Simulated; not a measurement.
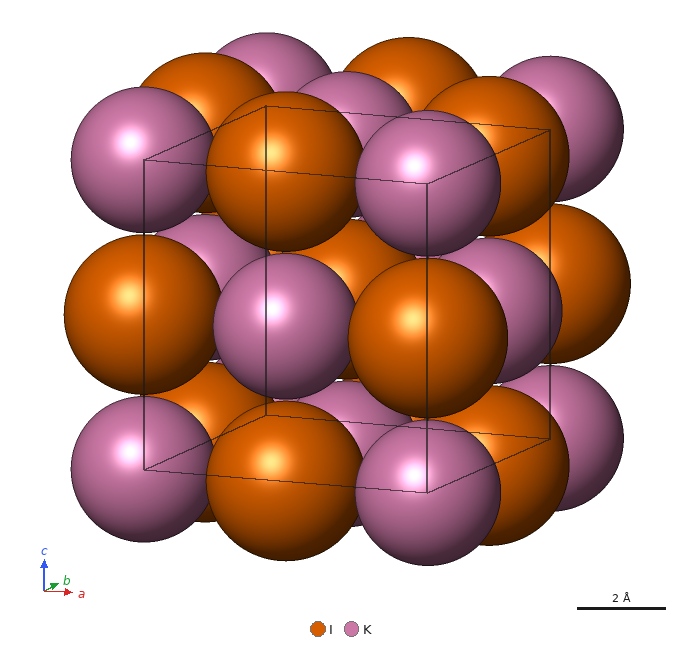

Figure: space-filling view slightly off an axis. The drawn cell (a repeat of the simulation cell) is outlined; an atom on or near a face, edge or corner is repeated at each equivalent position.

KI, a = 7.089 Å, b = 7.089 Å, c = 7.225 Å, α = 90.00°, β = 90.00°, γ = 90.00°. Strictly the space group is I4/mmm (No. 139, within 0.01 Å). It is a distorted form of a face-centred cubic structure, space group Fm-3m (No. 225) within 0.25 Å: rock salt (NaCl type). Origin of the cell: a structure as deposited in the Crystallography Open Database. The cell was then strained or its atoms displaced on purpose. It went into a calculation with the program.

This one geometry was computed with an electronic-structure code (DFT, plane waves, PAW) at three levels of theory: PBE, HSE06 and r2SCAN. It was relaxed with r2SCAN and then strained.

Q: How does the band gap change with the level of theory?

A: PBE: a gap of 3.90 eV, direct; r2SCAN: a gap of 4.54 eV, direct; HSE06: a gap of 4.89 eV, direct.

Q: Collect the results in a table.

A:
| level | cutoff (eV) | k-mesh of the run's cell | gap (eV) | pressure (GPa) |
| --- | --- | --- | --- | --- |
| PBE | 420 | 6×6×6 | 3.90 | 0.2 |
| HSE06 | 420 | 4×4×4 | 4.89 | 0.1 |
| r2SCAN | 500 | 6×6×6 | 4.54 | -0.2 |

Gaps are taken on the k-mesh or band path of each run.

Wall time of the runs with 2 atoms in the input: PBE single point, 0.61 s; r2SCAN single point, 1.5 s; HSE06 single point, 12 s. They ran on 4 threads of Intel Xeon 6975P-C (Granite Rapids). The times give a sense of scale, and aren't a controlled comparison. The hosts were shared, and the program was a development build.
